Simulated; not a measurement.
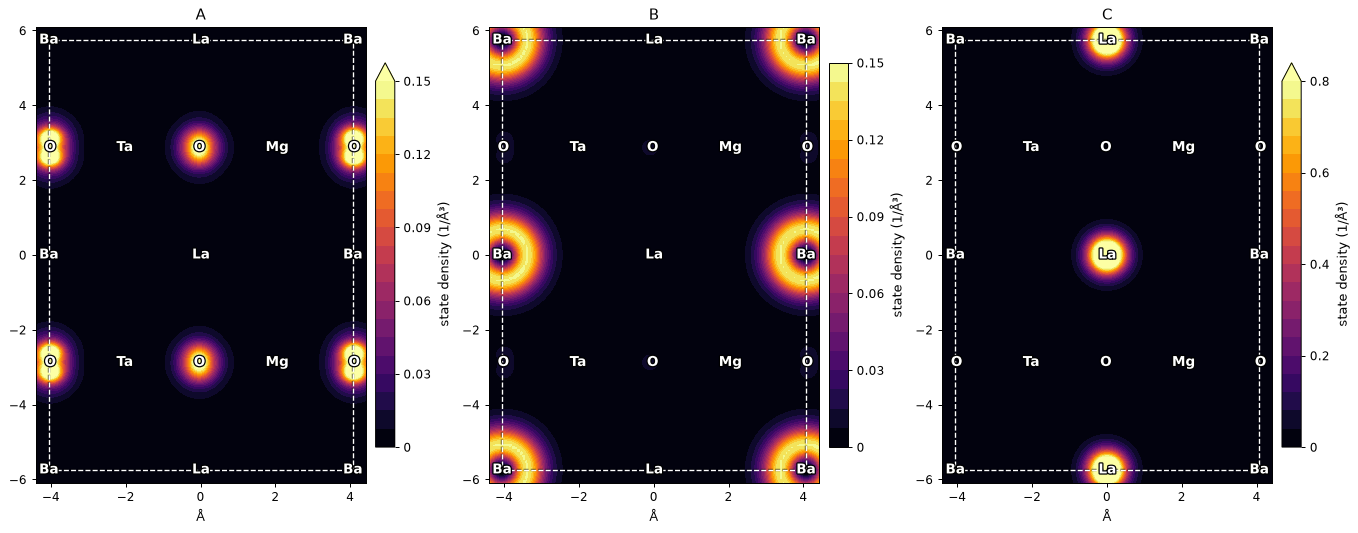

BaLaMgTaO$_{6}$: densities of the states in three energy windows, on the (110) plane of the conventional cell.

Space group F-43m. Spin-orbit coupling, left out here, splits and shifts the levels of such heavy elements, by tenths of an eV up to several eV. The cell comes from a database of computed structures, not from a measurement.

Theory: DFT PBE, scalar-relativistic, plane waves, PAW.

In a PAW calculation such maps are meaningful between the atoms, not at the nuclei.

```yaml
crystal:
  lattice:
    - [8.12541, 0.00000, 0.00000]
    - [0.00000, 0.00000, -8.12541]
    - [0.00000, 8.12541, 0.00000]
  atoms:
    - { symbol: Ba, position: [0.25000, 0.75000, 0.25000] }
    - { symbol: Ba, position: [0.75000, 0.75000, 0.75000] }
    - { symbol: Ba, position: [0.75000, 0.25000, 0.25000] }
    - { symbol: Ba, position: [0.25000, 0.25000, 0.75000] }
    - { symbol: La, position: [0.75000, 0.75000, 0.25000] }
    - { symbol: La, position: [0.25000, 0.75000, 0.75000] }
    - { symbol: La, position: [0.25000, 0.25000, 0.25000] }
    - { symbol: La, position: [0.75000, 0.25000, 0.75000] }
    - { symbol: Mg, position: [0.50000, 0.50000, 0.00000] }
    - { symbol: Mg, position: [0.00000, 0.50000, 0.50000] }
    - { symbol: Mg, position: [0.00000, 0.00000, 0.00000] }
    - { symbol: Mg, position: [0.50000, 0.00000, 0.50000] }
    - { symbol: Ta, position: [0.00000, 0.50000, 0.00000] }
    - { symbol: Ta, position: [0.50000, 0.50000, 0.50000] }
    - { symbol: Ta, position: [0.50000, 0.00000, 0.00000] }
    - { symbol: Ta, position: [0.00000, 0.00000, 0.50000] }
    - { symbol: O, position: [0.75446, 0.50000, 0.00000] }
    - { symbol: O, position: [0.25446, 0.50000, 0.50000] }
    - { symbol: O, position: [0.25446, 0.00000, 0.00000] }
    - { symbol: O, position: [0.75446, 0.00000, 0.50000] }
    - { symbol: O, position: [0.00000, 0.50000, 0.24553] }
    - { symbol: O, position: [0.50000, 0.50000, 0.74554] }
    - { symbol: O, position: [0.50000, 0.00000, 0.24553] }
    - { symbol: O, position: [0.00000, 0.00000, 0.74554] }
    - { symbol: O, position: [0.00000, 0.74554, 0.00000] }
    - { symbol: O, position: [0.50000, 0.74554, 0.50000] }
    - { symbol: O, position: [0.50000, 0.24554, 0.00000] }
    - { symbol: O, position: [0.00000, 0.24554, 0.50000] }
    - { symbol: O, position: [0.50000, 0.75447, 0.00000] }
    - { symbol: O, position: [0.00000, 0.75447, 0.50000] }
    - { symbol: O, position: [0.00000, 0.25447, 0.00000] }
    - { symbol: O, position: [0.50000, 0.25447, 0.50000] }
    - { symbol: O, position: [0.50000, 0.50000, 0.25446] }
    - { symbol: O, position: [0.00000, 0.50000, 0.75446] }
    - { symbol: O, position: [0.00000, 0.00000, 0.25446] }
    - { symbol: O, position: [0.50000, 0.00000, 0.75446] }
    - { symbol: O, position: [0.24553, 0.50000, 0.00000] }
    - { symbol: O, position: [0.74554, 0.50000, 0.50000] }
    - { symbol: O, position: [0.74554, 0.00000, 0.00000] }
    - { symbol: O, position: [0.24553, 0.00000, 0.50000] }
```

**The windows, about the valence-band maximum, are −10.2 to −9.5 eV, −0.6 to 0.0 eV and +3.01 to +3.50 eV. Which panel shows which?**

Panel A: −0.6 to 0.0 eV, the top of the valence band, mainly O 2p (over 95 %).
Panel B: −10.2 to −9.5 eV, a separate group of bands, mainly Ba 5p (90 %).
Panel C: +3.01 to +3.50 eV, the bottom of the conduction band, mainly La 4f (over 95 %) (semilocal functionals place f levels too near the Fermi level).
The characters are Löwdin shares on a minimal set of atomic orbitals.

Run times: of two timed runs behind this (inputs of 10 atoms), the shorter took 15 s of wall time and the longer 81 s, on 2 threads of Intel Xeon Platinum 8259CL (Skylake/Cascade Lake). Launch command: `dft run input.yaml --threads 2 --pin off --max-ram 4096MiB --backend cpu --events-out ev --progress --plain --runs-dir out`. The hosts were shared, and the program was a development build.
